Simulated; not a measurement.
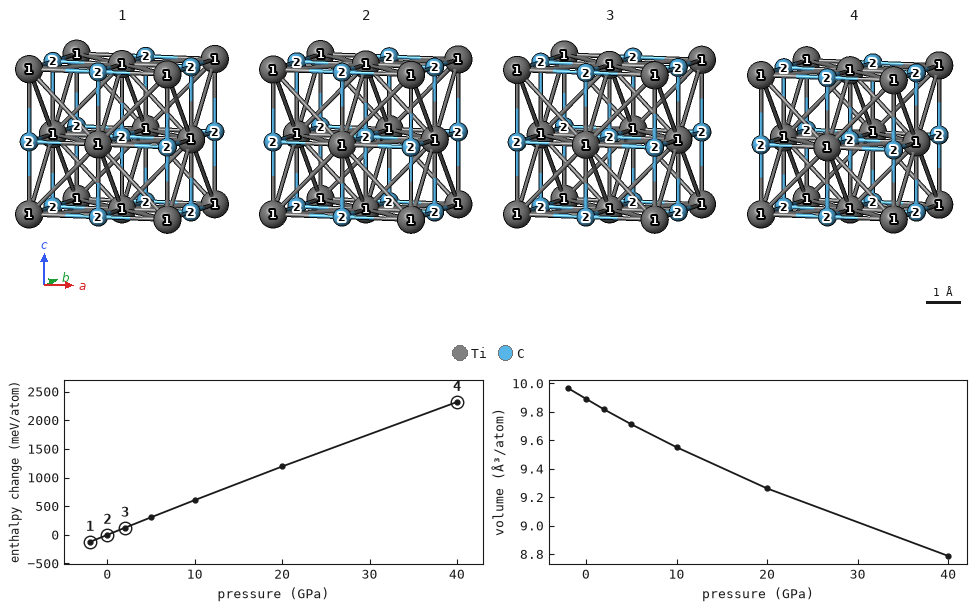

Members of a series of calculations on crystalline TiC (set up in Fm-3m), marked on the first curve. A ball-and-stick model of the conventional cell (4 times the calculation's cell), seen slightly off an axis. Lengths and directions refer to the drawn axes.

Method: DFT PBEsol, scalar-relativistic, plane waves, PAW. (plane-wave cutoff 420 eV; k-point mesh 16 × 16 × 16; occupations gaussian; smearing width 0.1 eV; no spin polarisation)

Describe the series.

The structure is relaxed at several pressures. 1 (pressure −2.0 GPa): enthalpy change −124 meV/atom, volume 9.97 Å³ per atom. 2 (pressure 0.0 GPa): enthalpy change 0.0 meV/atom, volume 9.89 Å³ per atom. 3 (pressure 2.0 GPa): enthalpy change 123 meV/atom, volume 9.82 Å³ per atom. 4 (pressure 40.0 GPa): enthalpy change 2319 meV/atom, volume 8.79 Å³ per atom. The rest compares 1 with 4. The volume changes by −11.8 %, with a = b = c 4.304 → 4.127 Å (−4.1 %). Near-neighbour distances before and after: Ti–Ti 3.044 → 2.918 Å, C–Ti 2.152 → 2.064 Å.

Time and hardware: 7 of the runs behind this (inputs of 2 atoms) needed 5.4 to 12 s of wall time each (median 9 s), on one thread of Arm Neoverse V2 or Intel Xeon Platinum 8259CL (Skylake/Cascade Lake). Among them: PBEsol cell relaxation, 8.6 s. The hosts were shared, and the program was a development build.
